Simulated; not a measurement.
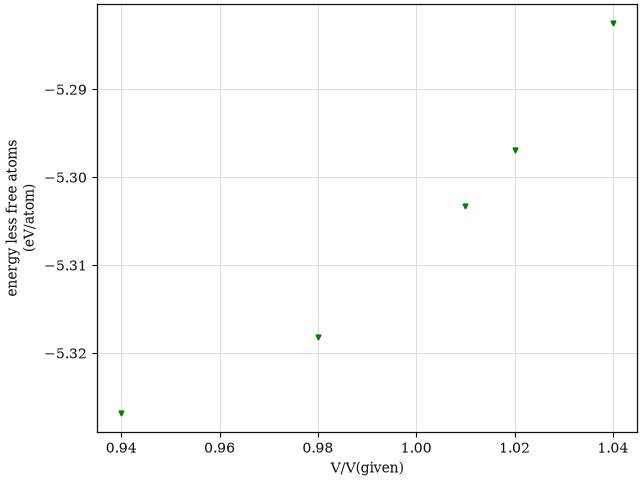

Method: periodic Kohn-Sham DFT of a crystal at fixed atoms, scaled to the stated factor times the given cell, energy less spherical unpolarised free atoms. Level: LDA, no spin-orbit coupling.

method all-electron LAPW; relativity scalar; k mesh 7×7×7; occupations Fermi–Dirac; smearing width 0.03 eV; basis error target 0.5 (meV/atom); nucleus Gaussian.

Cell as given: a = 4.200 Å, b = 4.200 Å, c = 4.200 Å, α = 60.00°, β = 60.00°, γ = 60.00°; 3 atoms.

Energy less free atoms against V/V(given) for PbF₂, space group Fm-3m (No. 225).

V(given) is 17.46 Å³/atom.

The energy less free atoms rises from −5.3268 eV/atom at V/V(given) 0.94 to −5.2825 eV/atom at 1.04.

Limits of the calculation: no spin-orbit coupling on heavy atoms; the volumes run don't bracket the minimum of the energy, so any equilibrium value is extrapolated.

Time and hardware: 5 timed runs behind this (inputs of 3 atoms) took 4.3 to 9.3 s of wall time each (median 9.1 s), on one thread of AMD EPYC 9R45 (Zen 5) or Intel Xeon 6975P-C (Granite Rapids). The hosts were shared with other jobs. The program was a development build.
